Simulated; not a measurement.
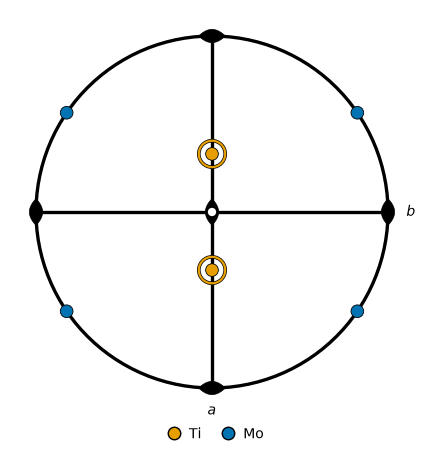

Crystal: TiMo, coordinates from a relaxation at fixed volume with DFT PBE, scalar-relativistic, plane waves, PAW. Directions from one molybdenum atom at (0, 0, 0) to its bonded neighbours, in stereographic projection down c (filled: above the plane of the page or in it, open: below). The drawing is computed from the coordinates (standard cell, symmetry found to 0.002 Å).

Neighbours are counted up to 3.05 Å for Ti, 3.12 Å for Mo. The symmetry elements of the site are drawn in: heavy lines are mirror planes (a heavy rim: a mirror in the plane of the page); lens, triangle, square and hexagon are 2-, 3-, 4- and 6-fold axes, a lens in an open square is −4, a triangle in an open hexagon −6; thin dashed diameters join the ends of axes that lie in the page; a small open circle marks inversion.

```
Ti Mo
1.0
     3.24653    0.00000    0.00000
     0.00000    4.75452    0.00000
     0.00000    0.00000    4.38332
Ti Mo
2 2
Direct
  0.50000 0.00000 0.50000
  0.00000 0.50000 0.50000
  0.00000 0.00000 0.00000
  0.50000 0.50000 0.00000
```

**How many neighbours are there, and at what angles?**

8: 4 Ti at 2.73 Å, 4 Mo at 2.88 Å. Angles between bonds: 69° (2×), 70° (8×), 73° (2×), 107° (2×), 110° (8×), 111° (2×), 180° (4×).

**What is the site's symmetry in the crystal?**

Point group mmm (D2h), order 8: three twofold axes, three mirror planes, an inversion centre. In Cmmm (No. 65) this is Wyckoff position 2a.

The PBE fixed-volume relaxation behind this (2 atoms in its input) needed 24 s of wall time on one thread of Arm Neoverse V2. The command was `dft run input.yaml --threads 1 --pin off --max-ram 2560MiB --backend cpu --events-out ev --progress --plain --runs-dir out`. The host was shared, and the program was a development build.
